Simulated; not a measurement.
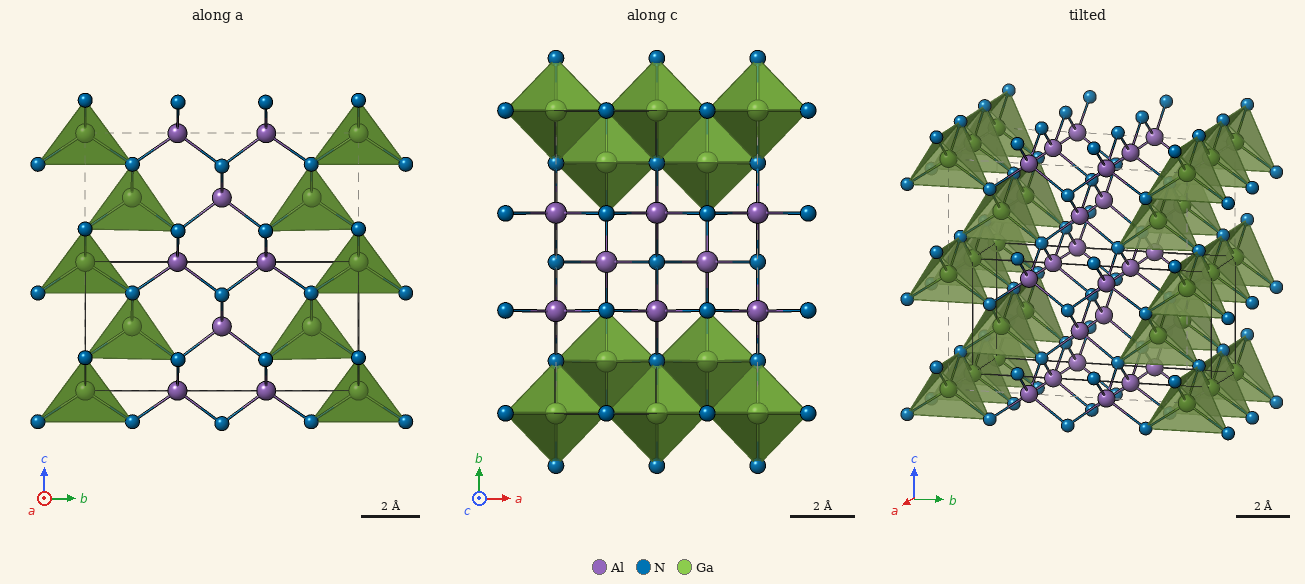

Crystal structure, polyhedral style, seen along the a axis, along the c axis and slightly off an axis. 2×1×2 cells are drawn; the solid outline is the conventional unit cell. Some neighbours outside the box are added. Cell: a = 3.164 Å, b = 9.498 Å, c = 4.474 Å, α = 90.00°, β = 90.00°, γ = 90.00°.

Summary of the structure:

The material is AlGaN2. Space group: Pmm2 (No. 25). Lattice: primitive orthorhombic. Atoms per cell: 12 (3 Al, 3 Ga, 6 N). The polyhedra are GaN4 tetrahedra; they share corners. Each Al atom is coordinated by four N in a tetrahedral arrangement at about 1.9 Å. The Ga atoms are each bonded to four N in a tetrahedral arrangement at about 2.0 Å. Taking every contact within bonding distance, one finds N 4. The bonds build a three-dimensional framework.

Provenance: a structure based on an entry of the Materials Project. A relaxation with DFT PBE, scalar-relativistic, plane waves, PAW gave the geometry drawn.

A run of the PBE cell relaxation behind this (12 atoms in its input) took 25 s of wall time on 4 threads of Intel Xeon 6975P-C (Granite Rapids), with a peak memory of 0.71 GiB. The host was shared, so the time is rough. The program was a development build.
